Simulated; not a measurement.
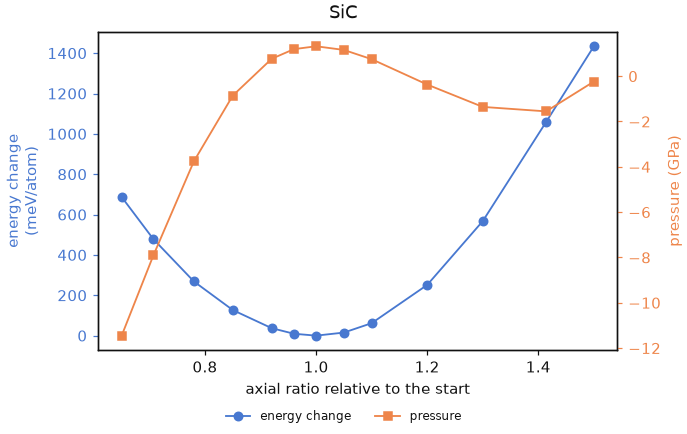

Computed with an electronic-structure code: deformation of a crystal at fixed volume, lengths along the axis scaled against those across it, fractional coordinates fixed, by plane-wave density functional theory with PAW datasets, free energies less that of the undisturbed cell, pressure positive in compression; scalar-relativistic. Level: r2SCAN, no spin polarisation.

wave cutoff 500 eV; k mesh 12×12×12; occupations Gaussian; smearing width 0.05 eV; k shift (0, 0, 0) (mesh steps); start as given; path tetragonal; axis direction (0, 0, 1) (Cartesian unit vector).

Starting cell:
```yaml
crystal:
  lattice:
    - [0.00000, 2.17400, 2.17400]
    - [2.17400, 0.00000, 2.17400]
    - [2.17400, 2.17400, 0.00000]
  atoms:
    - { symbol: Si, position: [0.00000, 0.00000, 0.00000] }
    - { symbol: C, position: [0.75000, 0.75000, 0.75000] }
```

**Figure.** Energy change and pressure against relative axial ratio for SiC, space group F-43m (No. 216).

The energy change is 687 meV/atom at relative axial ratio 0.650 and 1434 meV/atom at 1.500; the lowest computed point is at relative axial ratio 1.000 (0 meV/atom). The pressure goes from −11.5 GPa at relative axial ratio 0.650 to −0.2 GPa at 1.500, not monotonically, with a high of 1.3 GPa at 1.000, and changes sign near 0.89 and 1.17.

Keep in mind: gap closes along the scan on a mesh chosen for the insulator; reference crystal is not relaxed.

Timing: 13 of the runs behind this (r2SCAN single point; inputs of 2 atoms) took 1.6 to 9.2 s of wall time each (median 6.3 s), on one thread of Arm Neoverse V1 or Intel Xeon 6975P-C (Granite Rapids). Launch command: `dft run input.yaml --threads 1 --pin off --max-ram 2560MiB --backend cpu --events-out ev --progress --plain --runs-dir out`. The hosts were shared, so the times are rough. The program was a development build.
